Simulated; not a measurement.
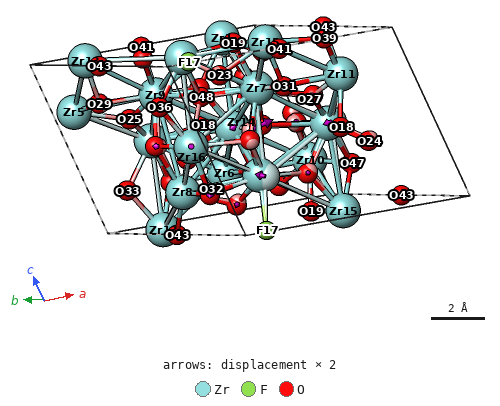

A relaxation of a defect cell of composition Zr$_{16}$O$_{31}$F (cell charge −1). The starting structure is drawn faded, the final one solid; purple arrows show the displacements, 2 times their true length.

Style: ball-and-stick. Shown: the cell of the calculation (origin shifted), from a free direction.

Case: F on a O site (a), charge -1, atoms relaxed at the host's cell.

Method: DFT PBE, scalar-relativistic, plane waves, PAW. (plane-wave cutoff 420 eV; k-point mesh 2 × 2 × 2; occupations gaussian; smearing width 0.01 eV; mesh shifted by (0.5, 0.5, 0.5); no spin polarisation; atoms relaxed in a fixed cell; force threshold 0.025 eV/Å; at most 45 steps)

Atoms of which element are displaced furthest, and by how much?

Answer. Oxygen: up to 0.52 Å, against 0.23 Å for zirconium.

Describe the change and its energy.

Answer. Over 22 accepted moves (24 points after the start) the energy falls by 0.282 eV per cell of the calculation. Largest force component: 0.097 eV/Å at the start, 0.021 eV/Å at the end. The line search rejected the trial steps at points 6, 8 of the run, counted from 0. An O atom moves most: 0.52 Å roughly along [3 0 1]. By element the largest moves are O 0.52 Å, Zr 0.23 Å, F 0.05 Å. The lattice vectors keep their values. Some distances before and after: O–Zr 3.209 → 2.537 Å, O–Zr 2.310 → 2.606 Å, Zr–Zr 3.420 → 3.165 Å, Zr–Zr 3.706 → 3.452 Å. Among the angles between lasting bonds that change: Zr–O–Zr 126.2° → 108.1°, Zr–O–Zr 125.4° → 112.7°, Zr–O–Zr 100.3° → 89.3°. The run took 11 min on 4 threads of Intel(R) Xeon(R) Platinum 8259CL CPU @ 2.50GHz (Skylake/Cascade Lake), on a shared host, peak memory 2.7 GiB.

Limits of the set-up: the cell is charged, on a uniform background, and energies carry no finite-size correction.
